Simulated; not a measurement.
W2CS4 (slab)

```yaml
crystal:
  lattice:
    - [3.15720, 0.00000, 0.00000]
    - [-1.57860, 2.73422, 0.00000]
    - [0.00000, 0.00000, 28.18457]
  atoms:
    - { symbol: S, position: [0.33333, 0.66667, 0.30158] }
    - { symbol: W, position: [0.66667, 0.33333, 0.35740] }
    - { symbol: S, position: [0.33333, 0.66667, 0.41318] }
    - { symbol: S, position: [0.99861, 0.99721, 0.51843] }
    - { symbol: W, position: [0.33790, 0.67580, 0.57344] }
    - { symbol: S, position: [0.04049, 0.08097, 0.63844] }
    - { symbol: C, position: [0.42219, 0.84437, 0.65411] }
```

The program warned that a starting moment wasn't kept; spin-polarised, but the moments vanished.

The calculation used an electronic-structure code, DFT PBE+D3(BJ), scalar-relativistic, plane waves, PAW.

In a PAW calculation such maps are meaningful between the atoms, not at the nuclei.

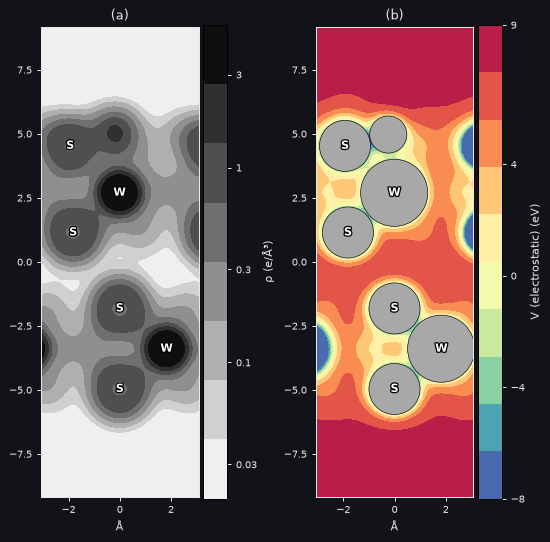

Figure 1. (a) valence charge density (pseudo); (b) electrostatic potential energy of an electron on the (110) plane of the calculation cell, a cut from vacuum to vacuum. Grey discs cover the atomic cores in the potential map.

> What do the fields say about this system?

Atoms in the plane: S and W. Atoms just off the plane (C, 0.4 Å away) can leave unmarked features too. W–S (2.38 Å): the density is about 0.66 e/Å³ at the midpoint. W–S (2.66 Å): ρ at the midpoint is about 0.37 e/Å³. The density dies away to nearly zero in the vacuum. Outside the cores the potential energy rises away from the atoms and is highest in the vacuum; its zero is arbitrary.

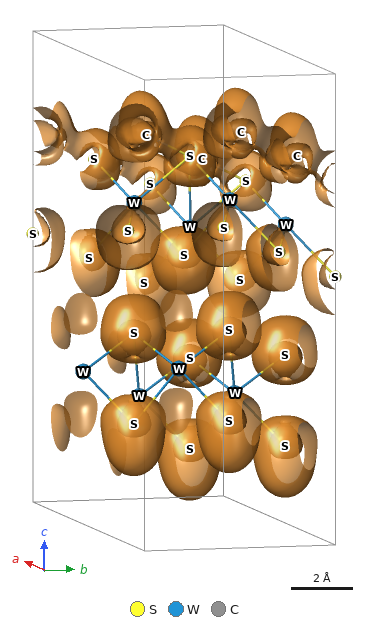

Figure 2. Isosurface of the electron localisation function at 0.7 (orange), seen at an oblique angle. Only the valence region is drawn (cores and ρ < 0.01 e/Å³ removed). Sticks mark near contacts.

> Describe the localisation domains.

The ELF exceeds this value in three regions wrapped around S (the valence shell of each) and channels that run through the cell in one direction, counted in one cell of 7 atoms. Counts are for one cell; the picture repeats the cell along the surface.


C–S (1.76 Å): the ELF peaks at about 0.85 between the atoms. W–S (2.38 Å): the ELF peaks at about 0.85 in the valence shell of S, 0.8 Å from its nucleus, and is about 0.50 at the midpoint.

> Metal or insulator at this level of theory?

It has no gap at the Fermi level in this calculation.

Cost: the PBE+D3(BJ) relaxation behind this (7 atoms in its input) took 3.7 min (wall time) on 2 threads of Intel Xeon 6975P-C (Granite Rapids), with a peak memory of 0.73 GiB. Launch command: `dft run input.yaml --threads 2 --pin off --max-ram 5120MiB --backend cpu --events-out ev --progress --plain --runs-dir out`. The host was shared, so the time is rough. The program was a development build.
